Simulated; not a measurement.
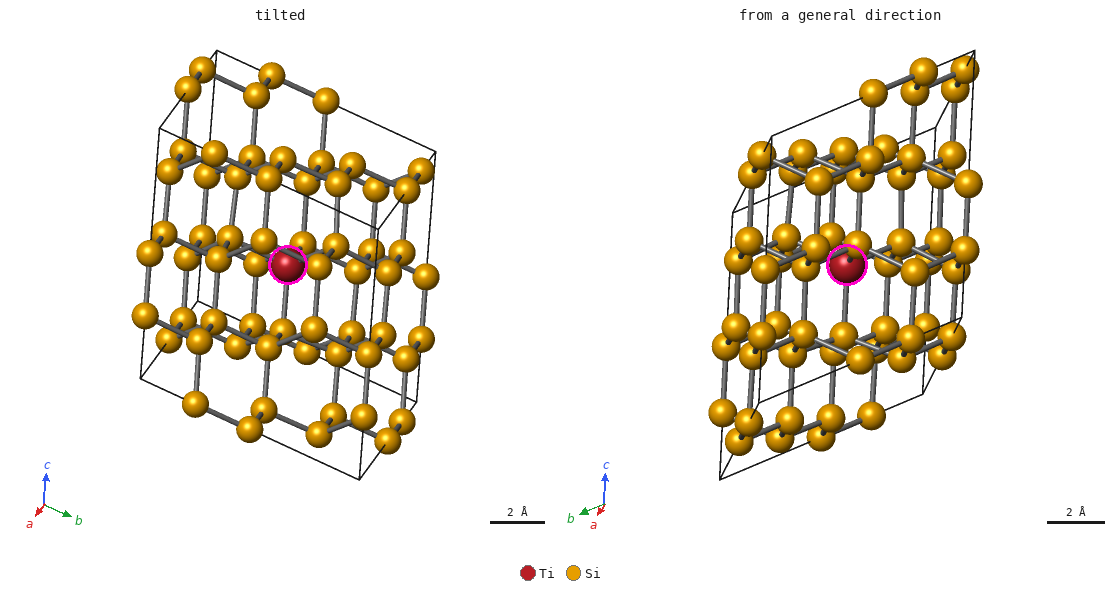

The crystal in a ball-and-stick representation, seen slightly off an axis and from a general direction. The frame is the supercell; atoms at its boundary are shown with their periodic copies. The host is Si, in a cell of 32 sites, and the cell carries a charge of +1. A ring marks the defect's site.

> How does this supercell depart from the perfect host?

Titanium on a silicon site (a substitutional impurity). It is bonded to four Si in a tetrahedral arrangement at about 2.5 Å.

The numbers come from DFT PBEsol, scalar-relativistic, plane waves, PAW, using wavefunction cutoff 420 eV, the zone sampled with 3×3×3 points, Gaussian smearing of 0.02 eV, collinear spins.

> Does the defect leave unpaired spin?

No net moment in this solution; with an odd number of electrons that comes from partly filled bands.

The atoms were relaxed in the host's cell with DFT PBEsol, scalar-relativistic, plane waves, PAW.

The PBEsol relaxation behind this (32 atoms in its input) took 5.3 min of wall time on 4 threads of Arm Neoverse V1, with a peak memory of 2.5 GiB. The machine was shared with other jobs. The program was a development build.
